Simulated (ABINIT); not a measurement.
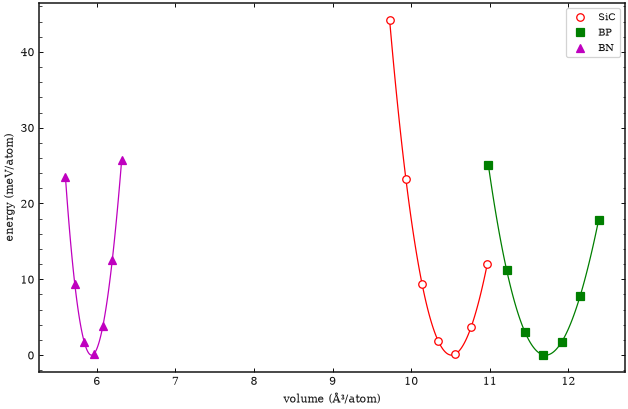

Plotted: energy against volume, with one curve for each compound, for BN, BP and SiC (all in space group F-43m (No. 216)).

Method: plane-wave DFT, no spin polarisation; energies at scaled volumes of the given cell, shape and fractions fixed, counted from the fit's minimum, third-order Birch-Murnaghan fit (ABINIT 10.8.3). Level: PBE.

- occupations: Fermi–Dirac
- smearing width: 0.05 eV
- potentials: SG15 NC PBE v1.2

Settings that differ: SiC: wave cutoff 1120 eV, k mesh 10×10×10; BP: wave cutoff 1030 eV, k mesh 10×10×10; BN: wave cutoff 1140 eV, k mesh 13×13×13.

> Order the curves by fitted equilibrium volume, smallest first.

BN 5.934, SiC 10.514, BP 11.709 Å³/atom.

> Order the curves by fitted bulk modulus, smallest first.

BP 160.5, SiC 210.9, BN 368.9 GPa.

Keep in mind: pressures at fixed basis lie under the slope of the energies.

Run times: 3 timed runs behind this (PBE equation of state; inputs of 2 atoms) took 58 s to 1.7 min of wall time each, on one thread of various AMD EPYC and Arm Neoverse processors. Launch command: `abinit run.abi > log 2>&1`. The hosts were shared, so the times are rough.
